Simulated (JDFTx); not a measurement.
# Hg: 7 runs along one coordinate

System: Hg (I4/mmm, 1 atom in the cell).
Method: Kohn-Sham DFT of a periodic cell, PBE, PseudoDojo-SR-PBE-0.5-standard, no spin polarisation (JDFTx 1.7.0 (patched build)).

The 7 runs differ only in the geometry, by an even scaling of the cell at fixed fractional positions. The structure derives from a Materials Project entry.

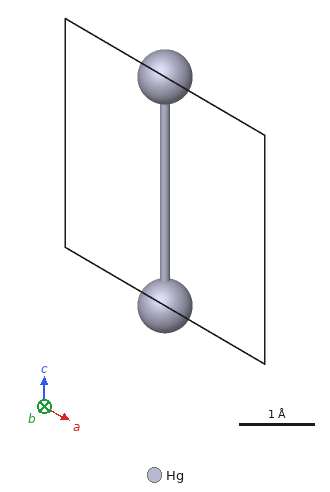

Figure 1. The structure of run 4 (ball-and-stick view of the cell of the calculation, along the b axis; atoms are numbered from 1 in the order of the input).

## Input of run 4
```
lattice \
   -3.5465178710     3.5465178710     3.5465178710 \
    3.5465178710    -3.5465178710     3.5465178710 \
    3.6223117993     3.6223117993    -3.6223117993
coords-type Lattice
ion Hg     0.5000000000     0.5000000000     0.0000000000 1

ion-species pseudo/Hg.upf
elec-cutoff 33
elec-ex-corr gga-PBE
kpoint-folding 10 10 10
elec-smearing Fermi 0.0018374661
elec-n-bands 16
electronic-SCF nIterations 100 energyDiffThreshold 1e-08
electronic-minimize nIterations 30 energyDiffThreshold 1e-7
forces-output-coords Cartesian

dump-name run.$VAR
dump End Ecomponents EigStats BandEigs Kpoints Forces Stress ElecDensity Dtot KEdensity
```

Command:
```bash
jdftx -c 1 -i Hg.in -o Hg.out
```

Run 5 differs from it as follows:
```diff
-   -3.5465178710     3.5465178710     3.5465178710 \
-    3.5465178710    -3.5465178710     3.5465178710 \
-    3.6223117993     3.6223117993    -3.6223117993
+   -3.5700054288     3.5700054288     3.5700054288 \
+    3.5700054288    -3.5700054288     3.5700054288 \
+    3.6463013182     3.6463013182    -3.6463013182
```

## Results, with one run withheld

| run | volume per atom (Å³) | free energy per atom, from the lowest run given (meV) | pressure (GPa) |
| --- | --- | --- | --- |
| 1 | 25.385 | 28.25 | 2.66 |
| 2 | 25.925 | 20.13 | 2.11 |
| 3 | 26.465 | 13.67 | 1.69 |
| 4 | 27.006 | 8.53 | 1.33 |
| 5 | 27.546 | ? | ? |
| 6 | 28.086 | 1.76 | 0.64 |
| 7 | 28.626 | 0.00 | 0.34 |

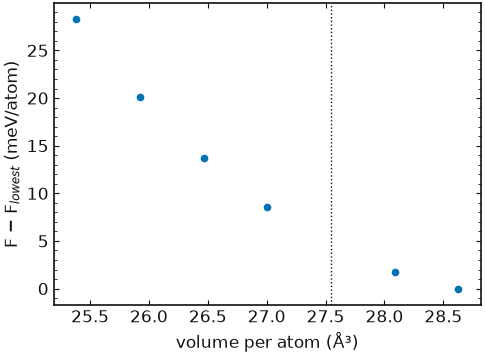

Figure 2. Free energy per atom of the runs given; the dotted line marks run 5.

Estimate the energy of run 5 from the others.

A cubic polynomial in V^(−2/3) (the Birch–Murnaghan form), fitted to the 6 runs given, misses them by at most 0.04 meV per atom. With x = V^(−2/3) − 0.11145 Å⁻², it reads F = 9.6135 + 3214 x + 2.4778e+05 x² + 1.0444e+06 x³ (meV per atom). At run 5 it gives 4.60 meV per atom, and the run itself gives 4.58. The slope of the fit gives a pressure −dF/dV of 0.99 GPa there, and the run prints 1.00 GPa. The fit has no minimum inside this range.

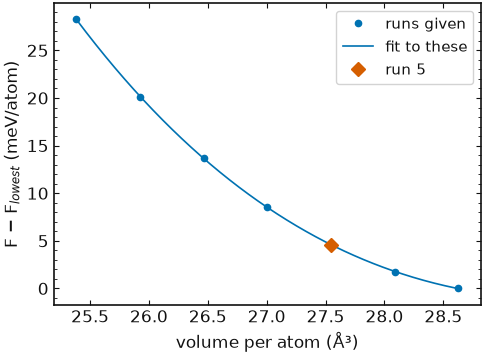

Figure 3. The fit and the withheld run.

## Some lines of the output (run 5)
```
[...]
unit cell volume = 185.888
     Etot =     -156.1031341169199891
        F =     -156.1031946552234899
	HOMO-LUMO gap: +0.005359
	Optical gap  : +0.054380 at state 34 ( [ +0.100000 +0.100000 +0.400000 ] spin 0 )
```

Notes: Spin–orbit coupling is left out, which matters for Hg.

Run times: 7 timed runs behind this (PBE equation of state) took 46 to 98 s of wall time each (median 50 s), on one thread of Arm Neoverse V1. The hosts were shared, so the times are rough.
